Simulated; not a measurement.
# Geometry relaxation, with input and output: Ge$_{5}$H$_{2}$ (part 2 of 2)

The same run, continued: Ge$_{5}$H$_{2}$ (slab, 7 atoms in the cell); DFT PBE+D3(BJ), scalar-relativistic, plane waves, PAW, no spin polarisation; cutoff 420 eV, 7×7×1 k-mesh, Gaussian smearing of 0.1 eV. The structure derives from an entry of the Crystallography Open Database. The input holds or restrains some coordinates.

Geometry of the input (Å; fractional positions):
```
4.0301  0.0000  0.0000
0.0000  4.0301  0.0000
0.0000  0.0000  23.6117
H  0.5000  0.8201  0.3600
H  0.5000  0.1799  0.3600
Ge 0.5000  0.5000  0.3986
Ge 0.0000  0.5000  0.4590
Ge 0.0000  0.0000  0.5193
Ge 0.5000  0.0000  0.5797
Ge 0.5000  0.5000  0.6400
```

```
WARN: The output density's exchange-correlation potential varies sharply where the density is thin. Do not read a vacuum level from v_tot or v_xc, or from such a field of the output density. On a cell that repeats whose density bears no net charge and no dipole along the vacuum's axis use v_es (v_loc + v_h of the components); under efield.dipole_correction with no amplitude use v_es + v_field, which holds any external_charges[].barrier, or the levels of the report's work_function block, which leave it out; under a non-zero efield.amplitude the vacuum is tilted and has no level; on a cell that repeats and bears such a dipole with no correction it is tilted too, and efield.dipole_correction with no amplitude gives each side of its ramp a level where efield: is served; in a cell that repeats whose density bears a net charge (total_charge, or a fill off its count) it is curved and has none; of a slab under crystal.periodic whose density bears no net charge use v_es, which has a level on each side, short of where the two are joined; of another it falls or rises all the way out and has none; of a slab beside external_charges read slab_vacuum_level instead, which it has where they leave it neutral. The grid or the basis barely resolves most such structure, and the values can differ between equally converged runs; as a rule a tighter scf.convergence.dr2_threshold does not remove it. Where the density itself ripples (under the LDA too) a higher basis.ecutwfc lessens it. The files hold the spikes' plane waves up to the density's cutoff. Files: v_tot_of_output_density and the like, and their columns of v_z.tsv (output.write_potential); v_xc_of_output_density and the like, and their columns of v_comp_z.tsv (output.write_potential_components). Measured: with its Gaussian average of σ = 0.25 Å subtracted twice, the exchange-correlation potential is over 0.1 eV at 40 of the grid points where the equally averaged density (valence and model cores) is under 1e-3 e/Å³, and 0.324 eV at the most among them, at an averaged density of 8.1e-4 e/Å³. The input density's (outcome.potential() and, of a run that writes arrays, v_tot and v_xc) is over 0.1 eV, so measured, at 42 points of its own thin density, 0.324 eV at the most. See output.write_potential in the manual, Limitations
SCF converged after 6 iterations
Free energy (F): -21505.655720 eV
Harris-Foulkes:  -21505.655720 eV  (|F-HF|=5.49e-8)
Internal energy: -21505.639395 eV  (E = F + TS)
E sigma→0 (E₀):  -21505.647558 eV
Entropy (-TS):   -0.016326 eV (-2.332 meV/atom)
Fermi energy:    -0.958546 eV
Dipole field:    D = -0.021925 V/Å  (p = -0.046466 e·Å, saw-weighted, corrected)
Work function:   Φ+ = 5.1334 eV   Φ− = 4.6157 eV
Levels:          The Fermi level and band energies are counted from a zero that moves with the ramp; work functions are not
--- Per-component energies (eV) ---
  E_band       = -1374.856686
  E_kinetic    = 578.972146
  E_local      = -66381.147923  (includes V_loc(G=0)·N_el)
  E_nonlocal   = 2091.771425
  E_hartree    = 32117.677782
  E_xc         = -392.704528
  E_vxc        = -341.753699  (∫ρ·V_xc dr)
  E_paw        = -10096.359078  (= ΣΔE_a)
  E_vpaw       = -1558.674171  (= ΣTr[D̂ρ^β])
  E_aug_tail   = -0.000727  (compensation charges beyond the density's cutoff)
  E_efield     = 0.000509  (sawtooth field / dipole correction)
  E_vefield    = 0.592942  (∫n·V_field dr)
  E_ewald      = 20577.315844
  E_disp       = -1.164845  (pairwise vdW)
  E_smearing   = -0.016326  (= −TS)
  E_closure    = -0.000000  (closes the sum)
  Σ components = -21505.655720   (vs F -21505.655720, Δ=0.00e0)
--- Forces (eV/Å), atoms counted from 1 ---
  atom   1  H      0.00000000    -0.45131724     0.13400645
  atom   2  H      0.00000000     0.45131724     0.13400645
  atom   3  Ge     0.00000000     0.00000000    -0.13038610
  atom   4  Ge     0.00000000     0.00000000    -0.13207880
  atom   5  Ge     0.00000000     0.00000000    -0.00216092
  atom   6  Ge     0.00000000     0.00000000    -0.00992740
  atom   7  Ge     0.00000000     0.00000000     0.00654689
  max |Σ_I F_I| component: 6.58e-6 eV/Å
--- Band table (eV; the first three rows and the last of 16) ---
  k-point 0: bands = ["-25.2533", "-25.1877", "-25.1862", "-25.1813", "-25.1517", "-25.1436", "-25.0724", "-25.0560", "-25.0465", "-25.0445", "-25.0071", "-24.9926", "-24.9881", "-24.9753", "-24.9382", "-24.9367", "-24.9140", "-24.8983", "-24.8740", "-24.8558", "-24.7550", "-24.7403", "-24.7164", "-24.7086", "-24.6792", "-12.5073", "-11.2870", "-9.5218", "-7.2009", "-4.3621", "-3.2829", "-2.8142", "-2.2655", "-1.4995", "-1.3834", "-0.9213", "0.6595", "0.8638", "1.1000", "1.3111", "1.7190", "2.8140", "3.2941", "3.2984"]
  k-point 1: bands = ["-25.2561", "-25.1884", "-25.1872", "-25.1707", "-25.1624", "-25.1296", "-25.0748", "-25.0567", "-25.0498", "-25.0476", "-25.0072", "-24.9932", "-24.9908", "-24.9721", "-24.9422", "-24.9313", "-24.9096", "-24.8986", "-24.8733", "-24.8553", "-24.7546", "-24.7395", "-24.7175", "-24.7168", "-24.6756", "-12.3567", "-11.1693", "-9.3583", "-7.3367", "-4.9304", "-3.6110", "-3.2095", "-2.6917", "-2.0115", "-1.4575", "-0.8472", "0.8793", "1.1297", "1.3707", "2.0316", "2.5126", "2.9785", "3.4428", "3.8250"]
  k-point 2: bands = ["-25.2545", "-25.1987", "-25.1898", "-25.1715", "-25.1479", "-25.1112", "-25.0813", "-25.0588", "-25.0581", "-25.0478", "-25.0071", "-24.9977", "-24.9946", "-24.9626", "-24.9443", "-24.9280", "-24.9038", "-24.8993", "-24.8715", "-24.8543", "-24.7567", "-24.7378", "-24.7250", "-24.7178", "-24.6757", "-11.9273", "-10.8948", "-8.9211", "-7.7480", "-6.1371", "-4.8462", "-3.8719", "-2.3537", "-2.1243", "-1.4066", "-1.3374", "0.8811", "1.1290", "1.4973", "2.4187", "3.1913", "3.8437", "3.9515", "4.4662"]
  k-point 15: bands = ["-25.2484", "-25.2257", "-25.1836", "-25.1676", "-25.1269", "-25.0935", "-25.0794", "-25.0686", "-25.0533", "-25.0488", "-25.0209", "-25.0047", "-24.9965", "-24.9488", "-24.9353", "-24.9052", "-24.9044", "-24.9034", "-24.8828", "-24.8649", "-24.7633", "-24.7449", "-24.7226", "-24.7144", "-24.6717", "-9.9479", "-9.4875", "-8.9561", "-8.4559", "-7.8009", "-6.4367", "-3.9114", "-3.9087", "-3.3464", "-3.2357", "-1.5647", "-1.0827", "1.3275", "1.7638", "2.1477", "2.4739", "3.7734", "4.3668", "5.0470"]
--- Relaxed structure (4 steps of the walk, 4 accepted, 0 SCFs on fresh bases) ---
  F+E_penalty+E_count = -21505.65572044 eV   max|allowed force component| = 9.927e-3 eV/Å
  atoms:
    - { symbol: H, position: [0.5, 0.8201104081, 0.3599912753] }
    - { symbol: H, position: [0.5, 0.1798895919, 0.3599912753] }
    - { symbol: Ge, position: [0.5, 0.5, 0.3986285883] }
    - { symbol: Ge, position: [0.0, 0.5, 0.4589736224] }
    - { symbol: Ge, position: [0.0, 0.0, 0.5200316009942316] }
    - { symbol: Ge, position: [0.5, 0.0, 0.580287806244116] }
    - { symbol: Ge, position: [0.5, 0.5, 0.6437504849077347] }
```

## Trajectory as extended XYZ (Å, eV, eV/Å), 4 frames, from step=1 to step=4
```
7
Lattice="4.0301 0.0000 0.0000 0.0000 4.0301 0.0000 0.0000 0.0000 23.6117" Properties=species:S:1:pos:R:3:forces:R:3 step=1 energy=-21505.64757
H     2.0150    3.3051    8.5000    0.0000  -0.4766   0.1466
H     2.0150    0.7250    8.5000    0.0000   0.4766   0.1466
Ge    2.0150    2.0150    9.4123    0.0000   0.0000  -0.1670
Ge    0.0000    2.0150   10.8371    0.0000   0.0000  -0.1217
Ge    0.0000    0.0000   12.2620    0.0000   0.0000  -0.0753
Ge    2.0150    0.0000   13.6868    0.0000   0.0000  -0.1868
Ge    2.0150    2.0150   15.1117    0.0000   0.0000   0.2575
7
Lattice="4.0301 0.0000 0.0000 0.0000 4.0301 0.0000 0.0000 0.0000 23.6117" Properties=species:S:1:pos:R:3:forces:R:3 step=2 energy=-21505.65435
H     2.0150    3.3051    8.5000    0.0000  -0.4662   0.1406
H     2.0150    0.7250    8.5000    0.0000   0.4662   0.1406
Ge    2.0150    2.0150    9.4123    0.0000   0.0000  -0.1573
Ge    0.0000    2.0150   10.8371    0.0000   0.0000  -0.1685
Ge    0.0000    0.0000   12.2599    0.0000   0.0000   0.0938
Ge    2.0150    0.0000   13.6966    0.0000   0.0000  -0.0945
Ge    2.0150    2.0150   15.1680    0.0000   0.0000   0.0450
7
Lattice="4.0301 0.0000 0.0000 0.0000 4.0301 0.0000 0.0000 0.0000 23.6117" Properties=species:S:1:pos:R:3:forces:R:3 step=3 energy=-21505.65541
H     2.0150    3.3051    8.5000    0.0000  -0.4586   0.1372
H     2.0150    0.7250    8.5000    0.0000   0.4586   0.1372
Ge    2.0150    2.0150    9.4123    0.0000   0.0000  -0.1438
Ge    0.0000    2.0150   10.8371    0.0000   0.0000  -0.1568
Ge    0.0000    0.0000   12.2685    0.0000   0.0000   0.0390
Ge    2.0150    0.0000   13.6959    0.0000   0.0000  -0.0338
Ge    2.0150    2.0150   15.1818    0.0000   0.0000   0.0209
7
Lattice="4.0301 0.0000 0.0000 0.0000 4.0301 0.0000 0.0000 0.0000 23.6117" Properties=species:S:1:pos:R:3:forces:R:3 step=4 energy=-21505.65572
H     2.0150    3.3051    8.5000    0.0000  -0.4513   0.1340
H     2.0150    0.7250    8.5000    0.0000   0.4513   0.1340
Ge    2.0150    2.0150    9.4123    0.0000   0.0000  -0.1304
Ge    0.0000    2.0150   10.8371    0.0000   0.0000  -0.1321
Ge    0.0000    0.0000   12.2788    0.0000   0.0000  -0.0022
Ge    2.0150    0.0000   13.7016    0.0000   0.0000  -0.0099
Ge    2.0150    2.0150   15.2000    0.0000   0.0000   0.0065
```

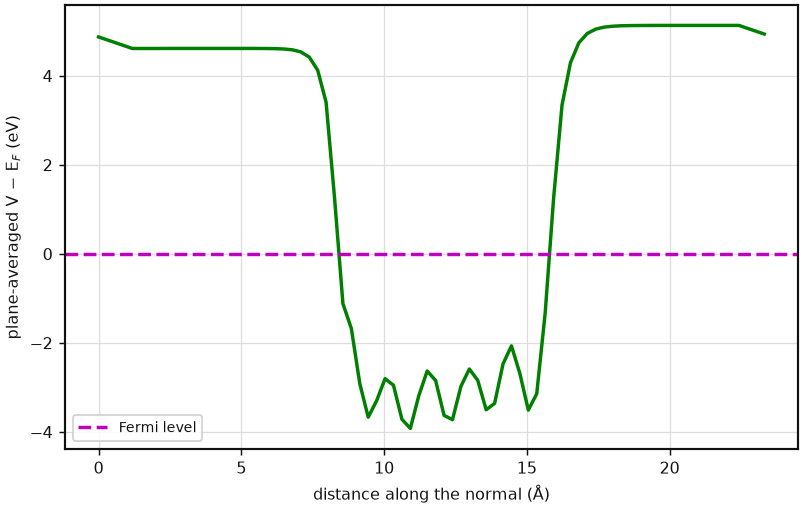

Figure 1. Plane average of the electrostatic potential energy of an electron across the cell, from the Fermi level. The vacuum level lies 5.13 eV above the Fermi level on the upper side and 4.62 eV on the lower.

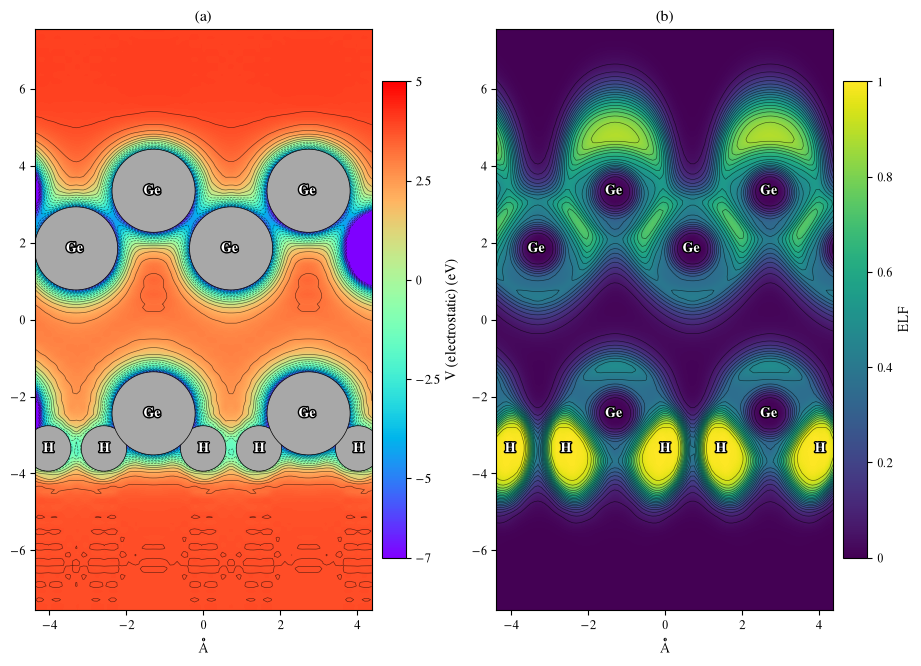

Figure 2. (a) electrostatic potential energy of an electron; (b) electron localisation function on the (100) plane of the calculation cell, a cut from vacuum to vacuum. Grey discs, where drawn, cover atomic cores. Ge–H (1.58 Å): the ELF climbs to about 1 towards the hydrogen, as it does in any bond to H. The fields are those of the smooth PAW valence density.

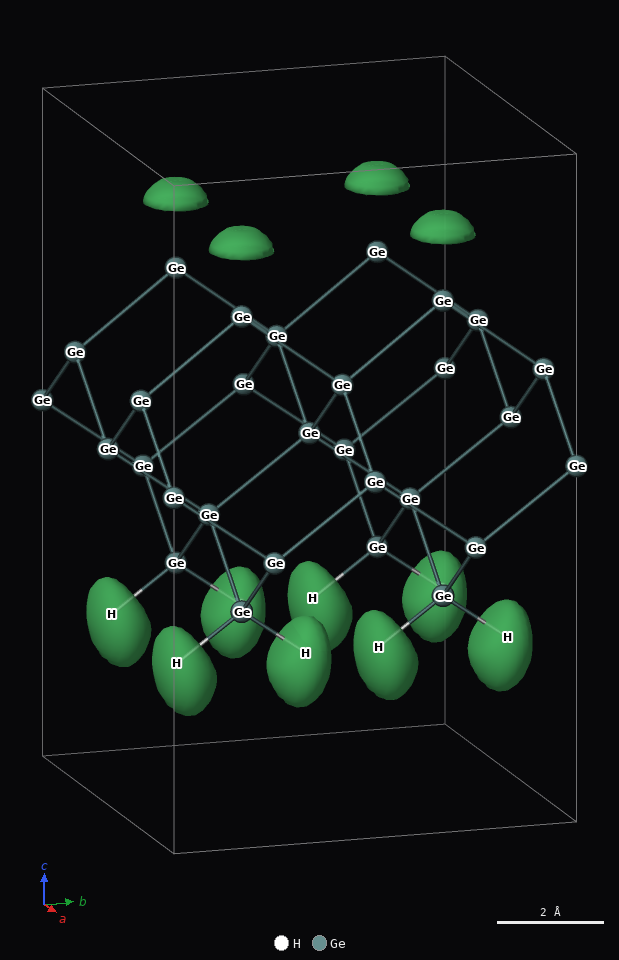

Figure 3. Isosurface of the electron localisation function at 0.85 (green), seen slightly off an axis. Only the valence region is drawn (cores and ρ < 0.01 e/Å³ removed). Sticks mark near contacts. Values along some short contacts: Ge–H (1.58 Å): the ELF climbs to about 1 towards the hydrogen.

## Key numbers

- outcome: converged under the restraints of the input
- electrons treated: 72
- free energy: −21505.6557 eV
- work function, top face: 5.13 eV
- work function, bottom face: 4.62 eV
- Fermi energy: −0.959 eV
- gap on the k-point mesh: none (metallic)
- final volume: 383.49 Å³
- work function (upper face): 5.13 eV
- largest force (length of the vector) at the end, held atoms and coordinates included: 0.471 eV/Å
- wall time: 3.1 min
- peak memory: 0.6 GiB

## Notes

The program warns: the exchange-correlation potential is rough where the density is thin.

Hardware used: one thread of Intel Xeon at 2.5 GHz (Skylake/Cascade Lake). The host was shared with other jobs. The program was a development build.
